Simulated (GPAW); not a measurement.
# AlN (Fm-3m) in GPAW: further runs

Aim: see how the results for AlN move with the level of theory and the settings. Levels: PBE, RPBE, LDA. Tasks: single point, electron localisation function.

Everything below comes from runs of GPAW 26.7.0. Logs are shortened: lines on timing, memory, paths and dates and some standing lists are left out, and cuts for length are marked. The log counts tension as positive stress, the text compression.

## 1. The structure

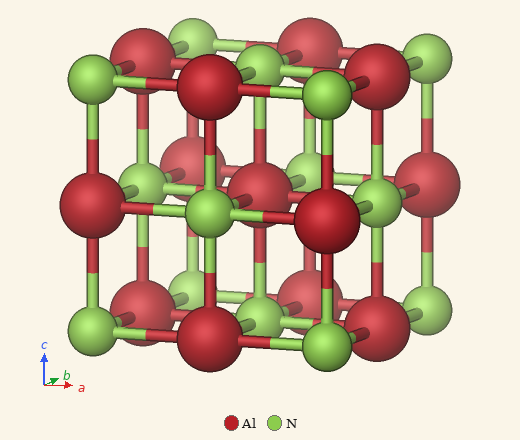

The structure, seen slightly off an axis (aluminium red, nitrogen green).

Measurements of this composition are mostly on another form, of space group No. 186.

## 2. Single point, PBE

run.py reads:

```python
from ase.dft.bandgap import bandgap
from ase.io import read, write
from ase.units import GPa
from gpaw import GPAW, PW

atoms = read('AlN.xyz')

calc = GPAW(mode=PW(800),
            xc='PBE',
            kpts={'size': (11, 11, 11), 'gamma': True},
            occupations={'name': 'methfessel-paxton', 'order': 0, 'width': 0.05},
            nbands=11,
            convergence={'density': 1e-05, 'energy': 1e-05},
            maxiter=150,
            txt='gpaw.txt')
atoms.calc = calc
energy = atoms.get_potential_energy()
forces = atoms.get_forces()
stress = atoms.get_stress()
calc.write('gs.gpw')
write('result.traj', atoms)
print(f'Energy: {energy:.6f} eV')
print('Forces (eV/A):')
print(forces.round(4))
print('Stress (GPa):', (stress / GPa).round(3))
print('Fermi level:', round(calc.get_fermi_level(), 4), 'eV')
print(f'Gap: {bandgap(calc)[0]:.4f} eV, direct: {bandgap(calc, direct=True)[0]:.4f} eV')
```

AlN.xyz reads:

```xyz
2
Lattice="0.0000000000 2.0345180000 2.0345180000 2.0345180000 0.0000000000 2.0345180000 2.0345180000 2.0345180000 0.0000000000" Properties=species:S:1:pos:R:3 pbc="T T T"
Al     2.0345180000      2.0345180000      2.0345180000
N      0.0000000000      0.0000000000      0.0000000000
```

Potentials or basis: GPAW PAW data sets (gpaw-data 1.2.1), pw.

Command:

```sh
$ OMP_NUM_THREADS=1 python run.py
```

gpaw.txt:

```text
__  _  _
 | _ |_)|_||  |
 |__||  | ||/\| - 26.7.0

Input parameters:
  mode=PW(ecut=800.0),
  convergence={'density': 1e-05, 'energy': 1e-05},
  kpts=MonkhorstPack(size=(11, 11, 11), gamma=True),
  maxiter=150,
  nbands=11,
  occupations=Occupations(name='methfessel-paxton', order=0, width=0.05),
  xc=XC(name='PBE')

Diagonalizing LCAO Hamiltonian
Converting LCAO to pw mode

              Al

       N

Atoms  # Å, Bohr magnetons
|   | symbol |        x |        y |        z |    initial magnetic moments |
|---|--------|----------|----------|----------|-----------------------------|
| 0 |     Al | 2.034518 | 2.034518 | 2.034518 | ( 0.0000,  0.0000,  0.0000) |
| 1 |      N | 0.000000 | 0.000000 | 0.000000 | ( 0.0000,  0.0000,  0.0000) |

Unit cell  # Å
| periodic |        x |        y |        z |  lengths |    angles |
|----------|----------|----------|----------|----------|-----------|
|      yes | 0.000000 | 2.034518 | 2.034518 | 2.877243 | 60.000000 |
|      yes | 2.034518 | 0.000000 | 2.034518 | 2.877243 | 60.000000 |
|      yes | 2.034518 | 2.034518 | 0.000000 | 2.877243 | 60.000000 |

Number of symmetries: 48
Symmetry operations  # r_c * U_cc + t_c -> r_c
|    | kind |            matrix            |
|----|------|------------------------------|
|  0 |  σ   |  1, 0, 0,  1, 0,-1,  1,-1, 0 |
|  1 |  C2  |  1, 0, 0,  1,-1, 0,  1, 0,-1 |
|  2 |  E   |  1, 0, 0,  0, 1, 0,  0, 0, 1 |
|  3 |  σ   |  1, 0, 0,  0, 0, 1,  0, 1, 0 |
|  4 |  C4  |  1, 0,-1,  1, 0, 0,  1,-1, 0 |
|  5 |  S6  |  1, 0,-1,  1,-1, 0,  1, 0, 0 |
|  6 |  σ   |  1, 0,-1,  0, 1,-1,  0, 0,-1 |
|  7 |  C3  |  1, 0,-1,  0, 0,-1,  0, 1,-1 |
|  8 |  S6  |  1,-1, 0,  1, 0, 0,  1, 0,-1 |
|  9 |  C4  |  1,-1, 0,  1, 0,-1,  1, 0, 0 |
| 10 |  C3  |  1,-1, 0,  0,-1, 1,  0,-1, 0 |
| 11 |  σ   |  1,-1, 0,  0,-1, 0,  0,-1, 1 |
| 12 |  σ   |  0, 1, 0,  1, 0, 0,  0, 0, 1 |
| 13 |  C4  |  0, 1, 0,  0, 1,-1, -1, 1, 0 |
| 14 |  C3  |  0, 1, 0,  0, 0, 1,  1, 0, 0 |
| 15 |  S6  |  0, 1, 0, -1, 1, 0,  0, 1,-1 |
| 16 |  C2  |  0, 1,-1,  1, 0,-1,  0, 0,-1 |
| 17 |  σ   |  0, 1,-1,  0, 1, 0, -1, 1, 0 |
| 18 |  S4  |  0, 1,-1,  0, 0,-1,  1, 0,-1 |
| 19 |  C4  |  0, 1,-1, -1, 1, 0,  0, 1, 0 |
| 20 |  C3  |  0, 0, 1,  1, 0, 0,  0, 1, 0 |
| 21 |  σ   |  0, 0, 1,  0, 1, 0,  1, 0, 0 |
| 22 |  S6  |  0, 0, 1,  0,-1, 1, -1, 0, 1 |
| 23 |  C4  |  0, 0, 1, -1, 0, 1,  0,-1, 1 |
| 24 |  S4  |  0, 0,-1,  1, 0,-1,  0, 1,-1 |
| 25 |  C3  |  0, 0,-1,  0, 1,-1,  1, 0,-1 |
| 26 |  C2  |  0, 0,-1,  0,-1, 0, -1, 0, 0 |
| 27 |  S6  |  0, 0,-1, -1, 0, 0,  0,-1, 0 |
| 28 |  S4  |  0,-1, 1,  1,-1, 0,  0,-1, 0 |
| 29 |  C4  |  0,-1, 1,  0, 0, 1, -1, 0, 1 |
| 30 |  C2  |  0,-1, 1,  0,-1, 0,  1,-1, 0 |
| 31 |  σ   |  0,-1, 1, -1, 0, 1,  0, 0, 1 |
| 32 |  C3  |  0,-1, 0,  1,-1, 0,  0,-1, 1 |
| 33 |  S6  |  0,-1, 0,  0, 0,-1, -1, 0, 0 |
| 34 |  S4  |  0,-1, 0,  0,-1, 1,  1,-1, 0 |
| 35 |  C2  |  0,-1, 0, -1, 0, 0,  0, 0,-1 |
| 36 |  C2  | -1, 1, 0,  0, 1, 0,  0, 1,-1 |
| 37 |  S6  | -1, 1, 0,  0, 1,-1,  0, 1, 0 |
| 38 |  S4  | -1, 1, 0, -1, 0, 1, -1, 0, 0 |
| 39 |  C3  | -1, 1, 0, -1, 0, 0, -1, 0, 1 |
| 40 |  S6  | -1, 0, 1,  0, 0, 1,  0,-1, 1 |
| 41 |  C2  | -1, 0, 1,  0,-1, 1,  0, 0, 1 |
| 42 |  C3  | -1, 0, 1, -1, 1, 0, -1, 0, 0 |
| 43 |  S4  | -1, 0, 1, -1, 0, 0, -1, 1, 0 |
| 44 |  C2  | -1, 0, 0,  0, 0,-1,  0,-1, 0 |
| 45 |  i   | -1, 0, 0,  0,-1, 0,  0, 0,-1 |
| 46 |  σ   | -1, 0, 0, -1, 1, 0, -1, 0, 1 |
| 47 |  C2  | -1, 0, 0, -1, 0, 1, -1, 1, 0 |

BZ-sampling:
  Number of BZ points: 1331
  Number of IBZ points: 56

  Monkhorst-Pack size: [11, 11, 11]
  Monkhorst-Pack shift: [0, 0, 0]

K-points  # in reciprocal-cell coordinates
|     |                                coordinates |     weight |
|-----|--------------------------------------------|------------|
|   0 | (  0.00000000,   0.00000000,   0.00000000) | 0.00075131 |
|   1 | (  0.09090909,   0.09090909,   0.00000000) | 0.00450789 |
|   2 | (  0.09090909,   0.09090909,   0.09090909) | 0.00601052 |
|   3 | (  0.18181818,   0.09090909,   0.09090909) | 0.00901578 |
|   4 | (  0.18181818,   0.18181818,   0.00000000) | 0.00450789 |
|   5 | (  0.18181818,   0.18181818,   0.09090909) | 0.01803156 |
|   6 | (  0.18181818,   0.18181818,   0.18181818) | 0.00601052 |
|   7 | (  0.27272727,   0.18181818,   0.09090909) | 0.01803156 |
|   8 | (  0.27272727,   0.18181818,   0.18181818) | 0.01803156 |
|   9 | (  0.27272727,   0.27272727,   0.00000000) | 0.00450789 |
| ... |                                            |            |
|  55 | (  0.45454545,   0.45454545,   0.45454545) | 0.00601052 |

Plane wave coefficients: 893
Cutoff: 800.0 eV

Spin-components: 1 (collinear spins)
Bands:           11
Projectors:      10
Spin-degeneracy: 2
Datatype:        complex128

Parallelization:
  kpt:    1
  domain: 1
  band:   1

Density:
  Valence electrons: 8.0
  Components: 1
  Grid points: [20 20 20]
  Charge: 0.0  # |e|

Potential:
  Grid points: [20 20 20]

species:
  Al:
    name:    Aluminium
    Z:       13.0
    valence: 3
    core:    10
    charge:  0.0  # [|e|]
    compensation charges:
      type: gauss
      rc: 0.34  # [Å]
      lmax: 2
    cutoffs:
      filter: 1.91  # [Å]
      core: 2.36  # [Å]
    projectors
    | kind |    occ | energy [eV] | rcut [Å] |
    |------|--------|-------------|----------|
    |   3s |  2.000 |      -7.753 |    1.085 |
    |   3p |  1.000 |      -2.712 |    1.085 |
    |    s |        |      19.459 |    1.085 |
    |    p |        |      24.499 |    1.085 |
    |    d |        |       0.000 |    1.085 |

    Using partial waves for Al as LCAO basis

  N:
    name:    Nitrogen
    Z:       7.0
    valence: 5
    core:    2
    charge:  0.0  # [|e|]
    compensation charges:
      type: gauss
      rc: 0.18  # [Å]
      lmax: 2
    cutoffs:
      filter: 1.11  # [Å]
      core: 0.96  # [Å]
    projectors
    | kind |    occ | energy [eV] | rcut [Å] |
    |------|--------|-------------|----------|
    |   2s |  2.000 |     -18.583 |    0.603 |
    |   2p |  3.000 |      -7.089 |    0.529 |
    |    s |        |       8.629 |    0.603 |
    |    p |        |      20.123 |    0.529 |
    |    d |        |       0.000 |    0.577 |

    Using partial waves for N as LCAO basis

Reference energy: -8085.144769  # eV

eigensolver:
  PPCG
  Converge bands: occupied
  niter=2

density mixing:
  MSR1-Mixer
  Pratt-step length: 0.05
  Maximum mixing coefficient: 0.75
  Old densities: 10
  SVD Regularization: 0.005
  Good broyden scale: 1.0
  Trust region scale: 1.0
  Backstep threshold: 4.0
  History deletion threshold: 6.0
  Fourier metric: weight=20.0, sigma=0.015

occupation numbers:
  Methfessel-Paxton:
    width: 0.0500  # eV
    order: 0

poisson solver:
  ecut: 6400.0  # eV

xc functional:
  name: PBE with 2 nearest neighbor stencil

convergence criteria:
- Maximum integral of absolute [dens]ity change: 1e-05 electrons / valence electron
- Maximum [total energy] change in last 3 cyles: 1e-05 eV / valence electron
- Maximum integral of absolute [eigenst]ate change: 4e-08 eV^2 / valence electron
maximum number of iterations: 150

SCF iterations
|iter     | |      energy | eigst |  dens |
|---------|-|-------------|-------|-------|
|iter:   1| |  -15.969970 | -0.07 |       |
|iter:   2| |  -15.607968 | -2.42 | -0.63 |
|iter:   3| |  -14.514528 | -1.13 | -0.68 |
|iter:   4| |  -14.528050 | -3.43 | -1.33 |
|iter:   5| |  -14.534047 | -3.72 | -1.64 |
|iter:   6| |  -14.534085 | -5.77 | -2.88 |
|iter:   7| |  -14.534091c| -6.61 | -3.28 |
|iter:   8| |  -14.534091c| -7.90c| -4.82 |
|iter:   9| |  -14.534091c| -8.51c| -5.19c|

Converged in 9 steps
Energy contributions relative to reference atoms: (reference = -8085.144769)

Energy contributions:
  Kinetic:          12.802748
  Coulomb:          -9.547218
  Zero:              0.078713
  External:          0.000000
  Xc:              -17.868334
  Entropy:          -0.000000
  Spinorbit:         0.000000
  ----------------------------
  Free energy:     -14.534091
  Extrapolated:    -14.534091

dipole moment: (-10.082322, -10.082322, -10.082322)  # |e|*Ang

Fermi level: 10.705
Eigenvalues  # (at kpt = [0.000, 0.000, 0.000])
| band index |      eig [eV] | occ [0-2] |
|------------|---------------|-----------|
|          0 |        -7.651 |     2.000 |
|          1 |         9.744 |     2.000 |
|          2 |         9.744 |     2.000 |
|          3 |         9.744 |     2.000 |
|          4 |        15.145 |     0.000 |
|          5 |        21.823 |     0.000 |
|          6 |        21.823 |     0.000 |
|          7 |        21.823 |     0.000 |
|          8 |        27.023 |     0.000 |
|          9 |        27.420 |     0.000 |
|         10 |        27.421 |     0.000 |

Gap: 4.560 eV
Transition (v -> c):
  (s=0, k=0, n=3, [0.00, 0.00, 0.00]) -> (s=0, k=50, n=4, [0.45, 0.45, 0.00])
Direct/indirect transitions are different
Direct gap: 5.401 eV
Transition at: (s=0, k=0, n=3, [0.00, 0.00, 0.00])

Forces  # eV/Ang
|       x |        y |        z |
|---------|----------|----------|
| 0.00000 | -0.00000 | -0.00000 |  # Al   0
| 0.00000 |  0.00000 | -0.00000 |  # N    1

Stress tensor  # eV/Ang^3
|         x |         y |         z |
|-----------|-----------|-----------|
| -0.008028 | -0.000000 | -0.000000 |
| -0.000000 | -0.008028 |  0.000000 |
| -0.000000 |  0.000000 | -0.008028 |

# Writing to gs.gpw (mode='')
```

It took 7.7 s on 1 thread of Arm Neoverse V2, shared host; peak memory 0.14 GiB.

What came out:

```
Free energy            : -14.5341 eV
Pressure               : 1.3 GPa
Band gap on the k mesh : 4.56 eV, indirect (least direct gap 5.40 eV)
```

Caveat: an odd mesh through Γ misses points on the zone boundary, where band edges often lie.

## 3. Single point, RPBE

run.py reads:

```python
from ase import Atoms
from ase.dft.bandgap import bandgap
from ase.io import write
from ase.units import Bohr, GPa
from gpaw import GPAW, PW
from gpaw.elf import elf_from_dft_calculation

atoms = Atoms(['Al', 'N'],
              cell=[[0.0, 2.034518, 2.034518],
                    [2.034518, 0.0, 2.034518],
                    [2.034518, 2.034518, 0.0]],
              scaled_positions=[[0.5, 0.5, 0.5],
                                [0.0, 0.0, 0.0]],
              pbc=True)

calc = GPAW(mode=PW(800),
            xc='RPBE',
            kpts={'size': (11, 11, 11), 'gamma': True},
            occupations={'name': 'methfessel-paxton', 'order': 0, 'width': 0.1},
            nbands=11,
            convergence={'density': 1e-05, 'energy': 1e-05},
            maxiter=150,
            txt='gpaw.txt')
atoms.calc = calc
energy = atoms.get_potential_energy()
forces = atoms.get_forces()
stress = atoms.get_stress()
calc.write('gs.gpw')
write('result.traj', atoms)
print(f'Energy: {energy:.6f} eV')
print('Forces (eV/A):')
print(forces.round(4))
print('Stress (GPa):', (stress / GPa).round(3))
print('Fermi level:', round(calc.get_fermi_level(), 4), 'eV')
print(f'Gap: {bandgap(calc)[0]:.4f} eV, direct: {bandgap(calc, direct=True)[0]:.4f} eV')

# fields on the real-space grid
write('density.cube', atoms, data=calc.get_pseudo_density() * Bohr**3)
write('potential.cube', atoms, data=calc.get_electrostatic_potential())
write('elf.cube', atoms, data=elf_from_dft_calculation(calc).data)
```

Potentials or basis: the program's PAW data sets (release 1.2.1) made for this functional, pw.

Command:

```sh
$ OMP_NUM_THREADS=1 python run.py
```

Run time: 7.9 s. Hardware: 1 thread of Arm Neoverse V2, shared host; peak memory 0.14 GiB.

Results (log left out):

```yaml
Free_energy: -13.7355 eV
Pressure: 6.0 GPa
Band_gap_on_the_k_mesh: 4.68 eV, indirect (least direct gap 5.42 eV)
```

Levels at points of the mesh, in eV from the valence-band top:
| k point | band 1 | band 2 | band 3 | band 4 | band 5 | band 6 | band 7 |
| --- | --- | --- | --- | --- | --- | --- | --- |
| (0.00, 0.00, 0.00) | -17.44 | 0.00 | 0.00 | 0.00 | 5.42 | 12.11 | 12.11 |

Axes a, b and c in the maps are those of the conventional cell.

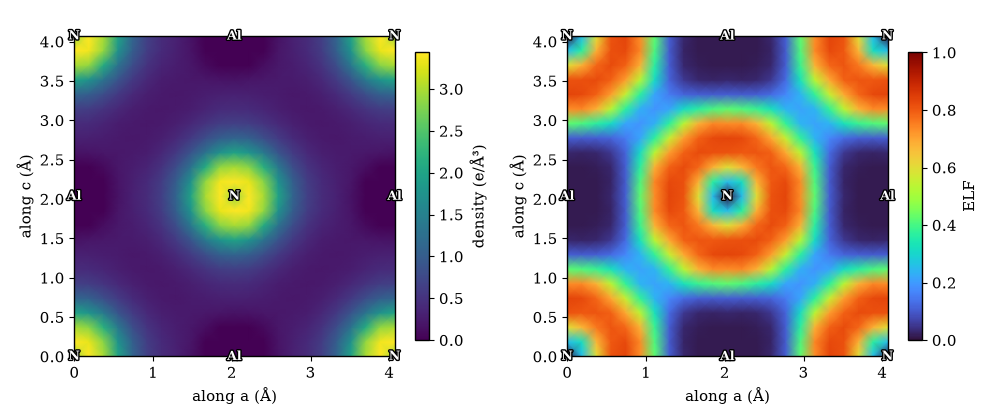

Density (left) and ELF (right) in the ac plane at y = 0.000 (fractional), which holds Al and N. Only atoms in the plane are labelled. Both are smooth pseudo-fields of the valence electrons: close to the nuclei they are not physical.

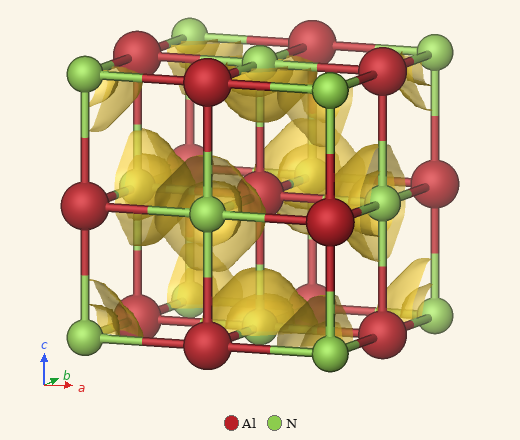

Surface of ELF = 0.77, just under the lower of the main maxima, in one cell; it is cut at the cell's faces.

The highest ELF values outside the cores: 0.83 in the shell around N, 0.7 Å from N.

Caveat: an odd mesh through Γ misses points on the zone boundary, where band edges often lie. A hybrid or GW would open this gap; RPBE tends to underestimate it.

## 4. Single point, PBE

run.py reads:

```python
from ase.dft.bandgap import bandgap
from ase.io import read, write
from ase.units import GPa
from gpaw import GPAW, PW

atoms = read('POSCAR')

calc = GPAW(mode=PW(800),
            xc='PBE',
            kpts={'size': (11, 11, 11), 'gamma': True},
            occupations={'name': 'methfessel-paxton', 'order': 0, 'width': 0.02},
            nbands=11,
            convergence={'density': 1e-05, 'energy': 1e-05},
            maxiter=150,
            txt='gpaw.txt')
atoms.calc = calc
energy = atoms.get_potential_energy()
forces = atoms.get_forces()
stress = atoms.get_stress()
calc.write('gs.gpw')
write('result.traj', atoms)
print(f'Energy: {energy:.6f} eV')
print('Forces (eV/A):')
print(forces.round(4))
print('Stress (GPa):', (stress / GPa).round(3))
print('Fermi level:', round(calc.get_fermi_level(), 4), 'eV')
print(f'Gap: {bandgap(calc)[0]:.4f} eV, direct: {bandgap(calc, direct=True)[0]:.4f} eV')
```

POSCAR reads:

```
AlN
1.0
    0.0000000000      2.0345180000      2.0345180000
    2.0345180000      0.0000000000      2.0345180000
    2.0345180000      2.0345180000      0.0000000000
Al N
1 1
Direct
    0.5000000000      0.5000000000      0.5000000000
    0.0000000000      0.0000000000      0.0000000000
```

Potentials or basis: GPAW PAW data sets (gpaw-data 1.2.1), pw.

Command:

```sh
$ OMP_NUM_THREADS=1 python run.py
```

It took 7.7 s on 1 thread of Arm Neoverse V2, shared host; peak memory 0.14 GiB.

It converged, with:

```
Free energy            : -14.5341 eV
Pressure               : 1.3 GPa
Band gap on the k mesh : 4.56 eV, indirect (least direct gap 5.40 eV)
```

Levels at points of the mesh, in eV from the valence-band top:
| k point | band 1 | band 2 | band 3 | band 4 | band 5 | band 6 | band 7 |
| --- | --- | --- | --- | --- | --- | --- | --- |
| (0.00, 0.00, 0.00) | -17.40 | 0.00 | 0.00 | 0.00 | 5.40 | 12.08 | 12.08 |

Caveat: an odd mesh through Γ misses points on the zone boundary, where band edges often lie.

(Continued in part 2 of 2.)
